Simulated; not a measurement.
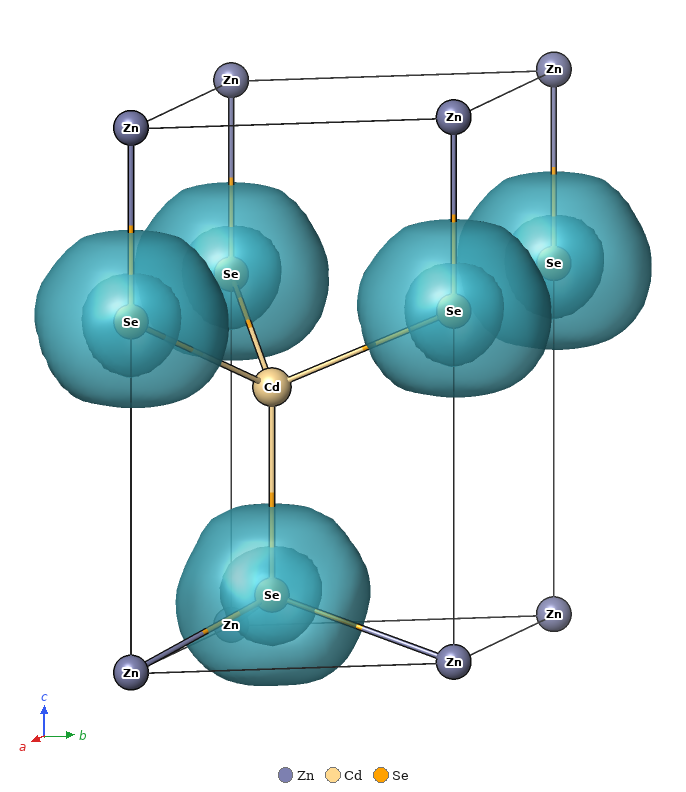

*ZnCdSe₂. Isosurface of the ELF at 0.7 (cyan), seen slightly off an axis. Only the valence region is drawn (cores and ρ < 0.01 e/Å³ removed). Sticks mark near contacts.*

Space group P3m1; a structure from a database of computed crystals, not necessarily the ambient phase; computed pressure about 4 GPa in this cell.

These are results of DFT PBEsol, scalar-relativistic, plane waves, PAW, not measurements.

Core electrons are frozen (PAW), and the valence fields are smoothed inside the atomic spheres.

```
CELL_PARAMETERS angstrom
4.02985 0.00000 0.00000
-2.01492 3.48995 0.00000
0.00000 0.00000 6.72300
ATOMIC_POSITIONS crystal
Zn 0.00000 0.00000 0.00218
Cd 0.66667 0.33333 0.49063
Se 0.66667 0.33333 0.10892
Se 0.00000 0.00000 0.64627
```

Question: What do the ELF domains correspond to?

Answer: The surface consists of two regions wrapped around Se (the valence shell of each), counted in one cell of 4 atoms. Any copies at cell faces, edges or corners count once.

Values along the shortest contacts:
Zn–Se (2.39 Å): the ELF is about 0.55 at the midpoint. Cd–Se (2.55 Å): the ELF is about 0.35 at the midpoint.

Question: Metal or insulator at this level of theory?

Answer: It is gapped, with a Kohn–Sham gap of 0.79 eV on the k-point mesh, an upper bound to the gap of this method.

Timing: the run behind this (4 atoms in its input) took 5.1 min (wall time) on one thread of Arm Neoverse N1, with a peak memory of 0.55 GiB. The command was `dft run input.yaml --threads 1 --pin off --max-ram 2560MiB --backend cpu --events-out ev --progress --plain --runs-dir out`. The host was shared, and the program was a development build.
